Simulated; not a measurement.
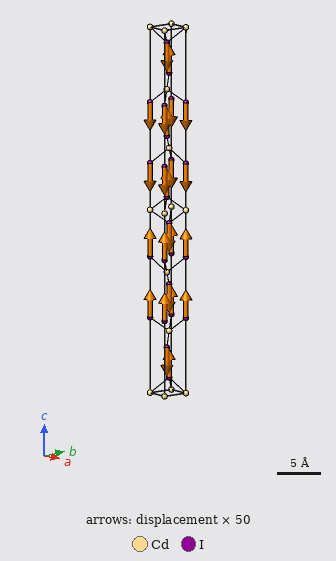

This is a relaxation of a crystal of CdI$_{2}$ (set up in R-3m). The starting structure is drawn; orange arrows show the displacements (the part carried along by the change of the cell is left out), 50 times their true length.

The picture is a ball-and-stick view of the conventional cell (3 times the calculation's cell), seen slightly off an axis. Lengths and directions refer to the drawn axes.

These are results of an electronic-structure code, DFT PBEsol, scalar-relativistic, plane waves, PAW, not measurements.

Input
```yaml
crystal:
  lattice:
    - [2.1478855985, 1.2400823285, 14.5999310998]
    - [-2.1478855985, 1.2400823285, 14.5999310998]
    - [0.0, -2.4801646569, 14.5999310998]
  atoms:
    - { symbol: Cd, position: [0.0, 0.0, 0.0] }
    - { symbol: Cd, position: [0.5, 0.5, 0.5] }
    - { symbol: I, position: [0.79422406, 0.79422406, 0.79422406] }
    - { symbol: I, position: [0.37244373, 0.37244373, 0.37244373] }
    - { symbol: I, position: [0.20577594, 0.20577594, 0.20577594] }
    - { symbol: I, position: [0.62755627, 0.62755627, 0.62755627] }
basis:
  ecutwfc: 420
kpoints:
  mp_grid: { grid: [6, 6, 6] }
hamiltonian:
  xc: pbesol
scf:
  occupations: { method: gaussian, width: 0.02 }
output:
  forces: true
  stress: true
  eigenvalues: true
relax:
  adjacent_minimum: "off"
  f_tol: 0.005
  max_steps: 80
  cell: { stress_tol: 0.05 }
```

Command:
```bash
dft run input.yaml --threads 4 --pin off --max-ram 9216MiB --backend cpu --events-out ev --progress --plain --runs-dir out
```

### Which element moves most?

Iodine: up to 0.070 Å, against 0.000 Å for cadmium.

### Describe the change and its energy.

The largest moves relative to the cell, 0.070 Å, are those of I3, I4, I5 and I6. I4 goes along +c. Cd stays in place. The volume changes by −7.9 %, with a = b 4.296 → 4.223 Å (−1.7 %), c 43.800 → 41.740 Å (−4.7 %). Among the contacts that change: Cd1–I4 3.014 → 2.974 Å. The space group stays R-3m (No. 166). The energy falls by 8.2 meV per atom in 5 accepted moves (6 points after the start). The largest force component goes from 0.18 to 0.0018 eV/Å. The pressure goes from −1.27 to 0.01 GPa. The SCF was repeated once at an unchanged geometry on a basis and grid sized afresh for the cell, which shifted the energy by 0.5 meV per atom at most.

Cost: the PBEsol cell relaxation behind this (6 atoms in its input) needed 45 s of wall time on 4 threads of Intel Xeon Platinum 8259CL (Skylake/Cascade Lake), with a peak memory of 0.91 GiB. The host was shared, and the program was a development build.
